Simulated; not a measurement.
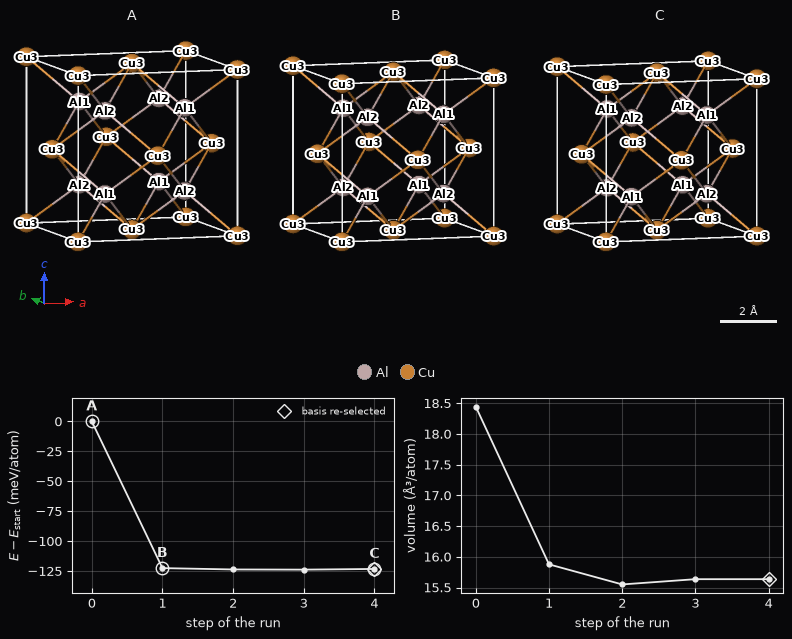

Frames of a relaxation of a crystal of Al₂Cu (a generated structure, set up in Fm-3m) (coarse preliminary run), marked on the history of the run. Style: ball-and-stick. Shown: the conventional cell (4 times the calculation's cell), slightly off an axis. Lengths and directions refer to the drawn axes.

Case: Au → Cu, In → Al on all its sites, cell and atoms relaxed.

Level of theory: DFT PBEsol, scalar-relativistic, plane waves, PAW. Settings: plane-wave cutoff 420 eV; k-point mesh 6 × 6 × 6; occupations gaussian; smearing width 0.1 eV; no spin polarisation; cell and atoms relaxed; force threshold 0.05 eV/Å; at most 60 steps.

> What happens along the run?

The atoms keep their places relative to the cell (all moves are under 0.005 Å). The drawn cell changes as follows: a = b = c 6.049 → 5.725 Å (−5.4 %); the volume changes by −15.2 %. Among the contacts that change: Al1–Cu3 2.619 → 2.479 Å. The space group stays Fm-3m (No. 225). The energy falls by 123 meV per atom in 3 accepted moves (4 points after the start). All forces vanish by symmetry, so only the cell relaxes. The pressure goes from −11.91 to −0.02 GPa. The SCF was repeated once at an unchanged geometry on a basis and grid sized afresh for the cell, which shifted the energy by 0.6 meV per atom at most. Energy changes below include the shifts from bases selected anew. From step 0 to 1: volume −13.9 %, energy −122 meV per atom. From step 1 to 4: volume −1.5 %, energy −0.7 meV per atom.

```
step  E − E(0), meV/atom  pressure, GPa  volume, Å³/atom                      note
   0                0.00         -11.91           18.445                          
   1             -122.49          -1.57           15.877                          
   2             -123.61           0.59           15.550                          
   3             -123.75           0.00           15.636                          
   4             -123.19          -0.02           15.636  same geometry, new basis
```

Time and hardware: the PBEsol cell relaxation behind this (3 atoms in its input) took 5.8 s of wall time on one thread of Arm Neoverse V1, with a peak memory of 0.31 GiB. The command was `dft run input.yaml --threads 1 --pin off --max-ram 2560MiB --backend cpu --events-out ev --progress --plain --runs-dir out`. The host was shared with other jobs. The program was a development build.
